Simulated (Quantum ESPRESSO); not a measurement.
Consider In2GaAs3.

Input file:

```
&CONTROL
  calculation = 'scf'
  prefix = 'pwscf'
  outdir = './tmp'
  pseudo_dir = './pseudo'
  tprnfor = .true.
  tstress = .true.
  disk_io = 'low'
/
&SYSTEM
  ibrav = 0
  celldm(1) = 8
  nat = 6
  ntyp = 3
  ecutwfc = 56
  ecutrho = 448
  nbnd = 40
  occupations = 'smearing'
  smearing = 'fd'
  degauss = 0.00367493
/
&ELECTRONS
  conv_thr = 1.2d-09
  electron_maxstep = 120
  mixing_beta = 0.5
/
ATOMIC_SPECIES
In   114.8180 in_pbesol_v1.4.uspp.F.UPF
As    74.9216 as_pbesol_v1.uspp.F.UPF
Ga    69.7230 ga_pbesol_v1.4.uspp.F.UPF
CELL_PARAMETERS alat
 -0.5055452020383   0.5055452020383   2.1401299539477
  0.5055452020383  -0.5055452020383   2.1401299539477
  0.5055452020383   0.5055452020383  -2.1401299539477
ATOMIC_POSITIONS crystal
In     0.6632440000    0.6632440000    0.0000000000
In     0.3367560000    0.3367560000    0.0000000000
As     0.9245250000    0.4245250000    0.5000000000
As     0.5754750000    0.0754750000    0.5000000000
As     0.2500000000    0.7500000000    0.5000000000
Ga     0.0000000000    0.0000000000    0.0000000000
K_POINTS automatic
9 9 9 0 0 0
```

Command:

```sh
OMP_NUM_THREADS=1 mpirun -n 2 pw.x -nk 2 -in pw.in > pw.out
OMP_NUM_THREADS=1 mpirun -n 1 pp.x -in pp_density.in > pp_density.out
OMP_NUM_THREADS=1 mpirun -n 1 pp.x -in pp_potential.in > pp_potential.out
```

Below, planes, directions and counts refer to the conventional cell (a = 4.28 Å, b = 4.28 Å, c = 18.12 Å, α = 90.00°, β = 90.00°, γ = 90.00°).

Space group I-4m2; a cell that goes back to a database of computed crystals (as listed there, or changed since), not necessarily the ambient phase; computed pressure about −3 GPa in this cell.

These are results of Kohn-Sham DFT of a periodic cell, PBEsol, GBRV 1.5 PBEsol (Quantum ESPRESSO), not measurements.

Question: What can the converged valence pseudo-density tell about the bonding?

Answer: Ga–As (2.54 Å): ρ at the midpoint is about 0.42 e/Å³.
In–As (2.66 Å): the density is about 0.39 e/Å³ at the midpoint.

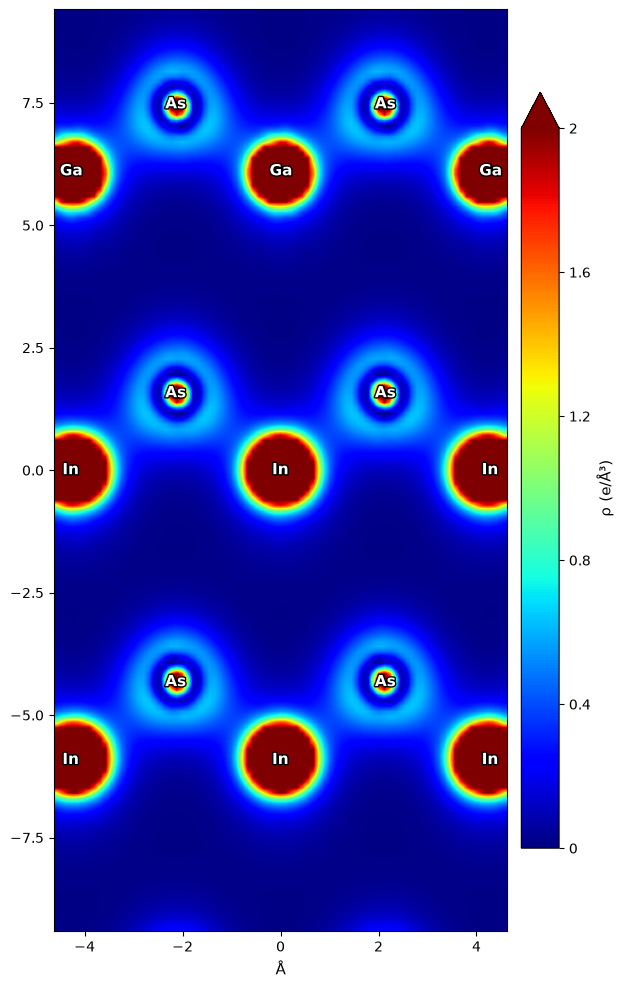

Computed valence pseudo-density on the (100) plane of the conventional cell. 

In a pseudopotential calculation such maps are meaningful between the atoms, not at the nuclei.

A run of the PBEsol single point behind this (6 atoms in its input) took 30 min of wall time on 2 MPI ranks of Arm Neoverse V2. The host was shared with other jobs, which can slow a run. The version of Quantum ESPRESSO was 7.5.
